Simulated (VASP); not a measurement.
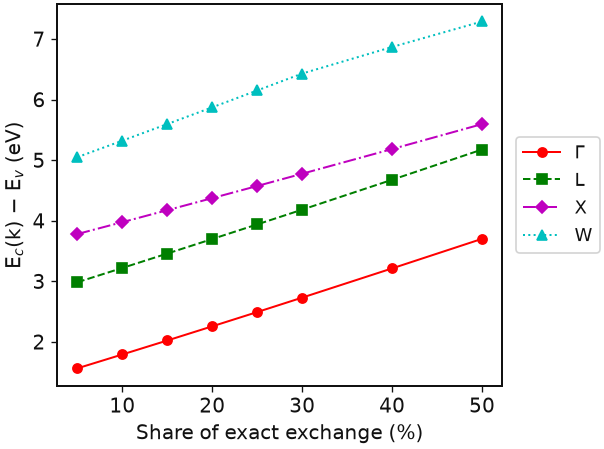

Lowest conduction level at each named k point, counted from the valence-band top at Γ.

System: zincblende AgI, space group F-43m, 2 atoms in the primitive cell; cubic a = 6.473 Å. The share of short-range exact exchange is varied in a hybrid of HSE form (ω = 0.2 Å⁻¹). Method: VASP PAW PBE potentials, release 64 (I, Ag), no spin polarisation, no spin-orbit coupling, 4×4×4 k mesh, 520 eV cutoff (VASP 6.6.1).

**How does each level move from 5 % to 50 %?**

Γ rises by 2.14 eV, L rises by 2.20 eV, X rises by 1.82 eV and W rises by 2.24 eV.

**How fast do the levels move with the share?**

Straight lines have slopes of +0.48 at Γ, +0.49 at L, +0.40 at X and +0.50 at W (eV for each 10 % of exact exchange). The points bend away from straight lines by up to 0.07 eV, so these are means over the range.

**Which of these conduction levels is lowest, and does that change?**

The lowest is the one at Γ, over the whole range, so among these points the gap stays direct.

The values:
| exact exchange | Γ (eV) | L (eV) | X (eV) | W (eV) |
| --- | --- | --- | --- | --- |
| 5 % | 1.56 | 2.98 | 3.78 | 5.05 |
| 10 % | 1.79 | 3.22 | 3.98 | 5.32 |
| 15 % | 2.02 | 3.46 | 4.17 | 5.60 |
| 20 % | 2.26 | 3.70 | 4.37 | 5.87 |
| 25 % | 2.49 | 3.94 | 4.57 | 6.15 |
| 30 % | 2.73 | 4.18 | 4.78 | 6.43 |
| 40 % | 3.21 | 4.68 | 5.18 | 6.87 |
| 50 % | 3.70 | 5.18 | 5.60 | 7.29 |

The k mesh is coarse, so the values aren't converged, least of all with exact exchange. The PAW data sets were made with another functional. Spin-orbit coupling is left out, which matters for I. So large a share of exact exchange usually overstates gaps.

Cost: 8 timed runs behind this (inputs of 2 atoms) needed 2.9 to 6.8 min of wall time each (median 3.6 min), on one MPI rank of Intel Xeon Platinum 8488C (Sapphire Rapids). Launch command: `mpirun -np 1 vasp_std > vasp.out`. The hosts were shared with other jobs.
